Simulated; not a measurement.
# Calculations on VSi₁₅C₁₆

### Relaxation

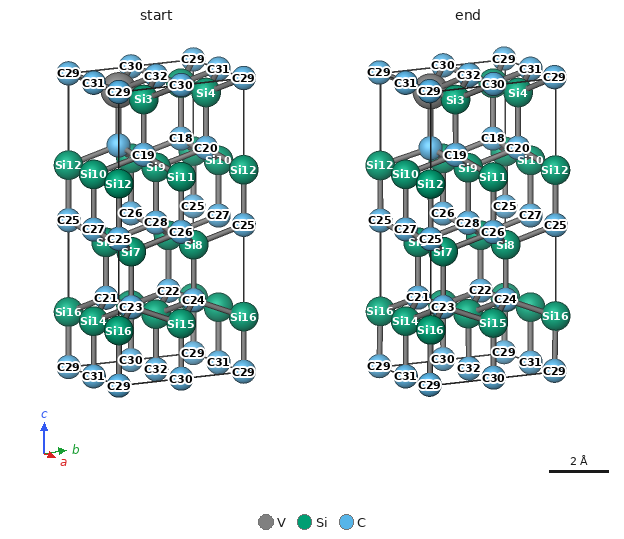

The structure of a defect cell of composition VSi15C16 before (left) and after (right) a relaxation, at one scale.

A ball-and-stick model of the cell of the calculation, seen slightly off an axis.

Case: V on a Si site (b), charge +0, atoms relaxed at the host's cell.

All numbers below come from an electronic-structure code, DFT PBE, scalar-relativistic, plane waves, PAW. (plane-wave cutoff 420 eV; k-point mesh 2 × 2 × 2; occupations gaussian; smearing width 0.01 eV; collinear spin; atoms relaxed in a fixed cell; force threshold 0.025 eV/Å; at most 45 steps)

Q: Describe what moved and what it gained.

A: A C atom moves most: 0.095 Å along −c. Largest moves by element: C 0.095 Å, V 0.040 Å, Si 0.019 Å. The cell stays as it was. Some distances before and after: C–V 1.905 → 1.960 Å, C–Si 1.893 → 1.875 Å. Among the angles between lasting bonds that change: C–Si–C 109.4° → 106.0°, C–Si–C 109.3° → 106.8°, V–C–Si 109.3° → 106.8°. Over 4 geometry steps the energy falls by 0.220 eV per cell of the calculation. Largest force component: 1.6 eV/Å at the start, 0.0036 eV/Å at the end.

Limits of the set-up: the k-point mesh may be coarse for a cell with partly filled bands; the periodic images lie only 6.2 Å apart, so the values are limited by the cell's size.

### Relaxation

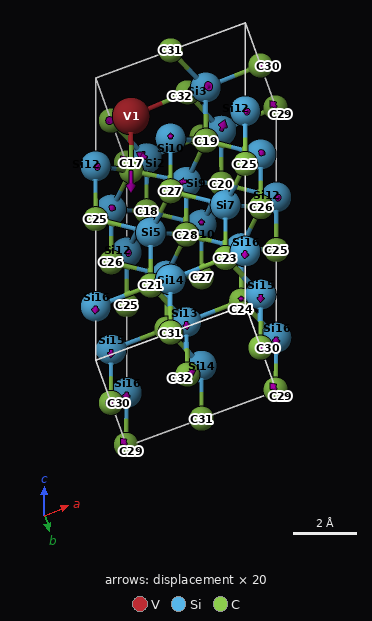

This is a relaxation of a defect cell of composition VSi₁₅C₁₆ (cell charge −1). The starting structure is drawn; purple arrows show the displacements, 20 times their true length.

A ball-and-stick model of the cell of the calculation, seen from a free direction.

Case: V on a Si site (b), charge -1, atoms relaxed at the host's cell.

The calculation used an electronic-structure code, DFT PBE, scalar-relativistic, plane waves, PAW. Settings: plane-wave cutoff 420 eV; k-point mesh 2 × 2 × 2; occupations gaussian; smearing width 0.01 eV; collinear spin; atoms relaxed in a fixed cell; force threshold 0.025 eV/Å; at most 45 steps.

### Describe the change and its energy.

The energy falls by 79.6 meV per cell of the calculation in 4 accepted moves (5 points after the start). The largest force component goes from 0.8 to 0.021 eV/Å. The line search rejected the trial step at point 4 of the run, counted from 0. A C atom moves most: 0.042 Å along −c. By element the largest moves are C 0.042 Å, Si 0.022 Å, V 0.003 Å. The cell stays as it was. Among the contacts that change: C–V 1.960 → 1.999 Å, C–Si 1.875 → 1.850 Å, C–Si 1.886 → 1.864 Å, C–V 1.961 → 1.979 Å. Cost: 45 s on 4 threads of Arm Neoverse V1 (shared host), peak memory 1.1 GiB.

Limits of the set-up: the k-point mesh may be coarse for a cell with partly filled bands; the periodic images lie only 6.2 Å apart, so the values are limited by the cell's size; the cell is charged, on a uniform background, and energies carry no finite-size correction.

### Defect

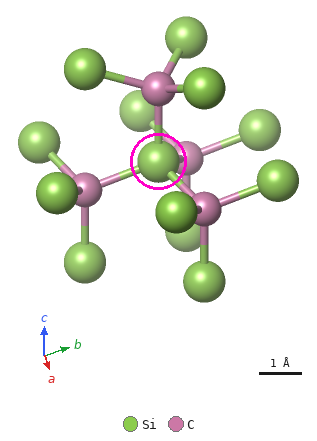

Perfect SiC. Style: ball-and-stick. Shown: the atoms within 3.3 Å of one point, from a free direction.

Method: DFT PBE, scalar-relativistic, plane waves, PAW. Set-up: plane-wave cutoff 420 eV; k-point mesh 2 × 2 × 2; occupations gaussian; smearing width 0.01 eV; collinear spin. The cell is small and the k-mesh coarse, so the numbers are rough. The axes drawn are those of the host's conventional cell.

A silicon atom is replaced by vanadium at the ringed place, in charge state 0. The supercell has 32 sites, and the atoms are relaxed at the host's cell.

How do the neighbours respond?

Answer. In the host the Si atom has 4 C at 1.90 Å; the V atom ends with 4 C at 1.96 Å. Of the host's atoms, a carbon atom moves furthest from its site, by 0.10 Å. Relaxing the atoms from the host's sites lowers the energy by 0.22 eV. At a tolerance of 0.02 Å the relaxed supercell has space group P3m1.

The relaxed defect, seen from the same direction:

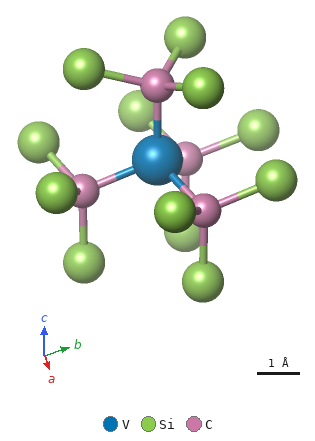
